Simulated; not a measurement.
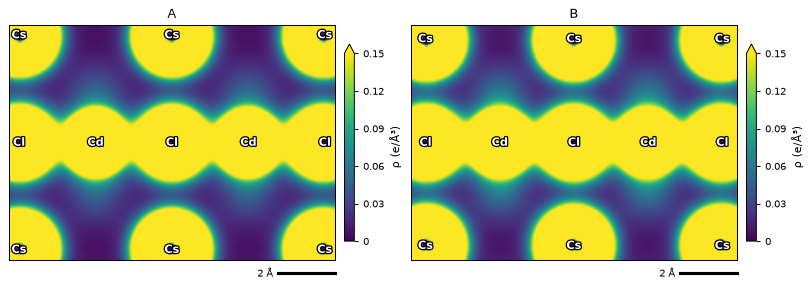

CsCdCl3. The valence pseudo-density of two cells that differ in size and shape, on the (101) plane of each (indices in the axes of the calculation cell), at one length scale and on one colour scale: A has 30.3 Å³ an atom and B 27.3.

Space group P4/mmm.

The calculation used an electronic-structure code, DFT r2SCAN, scalar-relativistic, plane waves, PAW.

Core electrons are frozen (PAW), and the valence fields are smoothed inside the atomic spheres.

### What does the compression do to the bonding and the properties?

From the larger cell to the smaller, the shortest Cs–Cl contact goes from 3.76 to 3.62 Å, and the density at its midpoint from 0.04 to 0.06 e/Å³; the pressure goes from −1.3 to 2.7 GPa; the Kohn–Sham gap goes from 2.4 eV to 2.5 eV.

Run times: of two timed runs behind this (r2SCAN single point; inputs of 5 atoms), the shorter needed 32 s of wall time and the longer 36 s, on one thread of Arm Neoverse V1. The hosts were shared, and the program was a development build.
